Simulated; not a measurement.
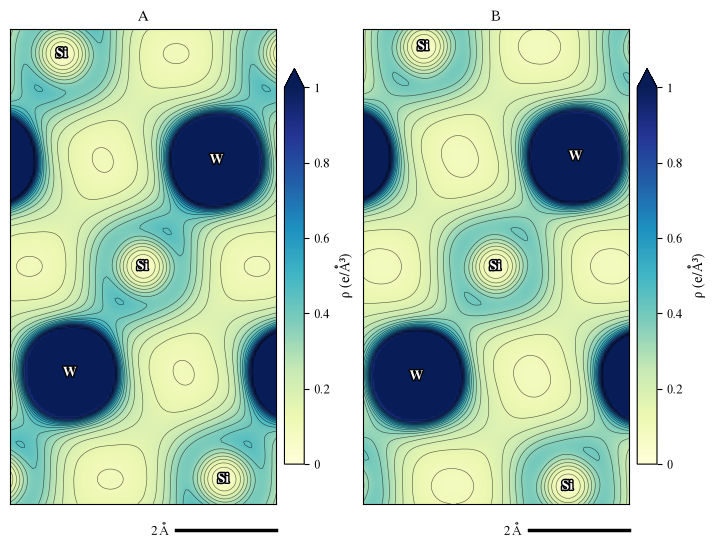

SiW3. The valence charge density (pseudo) of two cells that differ in size and shape, on the (010) plane of each (indices in the axes of the calculation cell), at one length scale and on one colour scale: B has 18.9 Å³ an atom and A 18.0.

Space group I4/mmm; a cell that goes back to a database of computed crystals (as listed there, or changed since), not necessarily the ambient phase.

Level of theory: DFT PBEsol, scalar-relativistic, plane waves, PAW.

In a PAW calculation such maps are meaningful between the atoms, not at the nuclei.

### What does the compression do to the bonding and the properties?

From the larger cell to the smaller, one Si–W contact goes from 2.71 to 2.58 Å, and the density at its midpoint from 0.34 to 0.43 e/Å³; the pressure goes from −15 to −8 GPa.

Of two timed runs behind this (PBEsol single point; inputs of 4 atoms), the shorter took 28 s of wall time and the longer 31 s, on 2 threads of Intel Xeon at 2.5 GHz (Skylake/Cascade Lake). The hosts were shared, so the times are rough. The program was a development build.
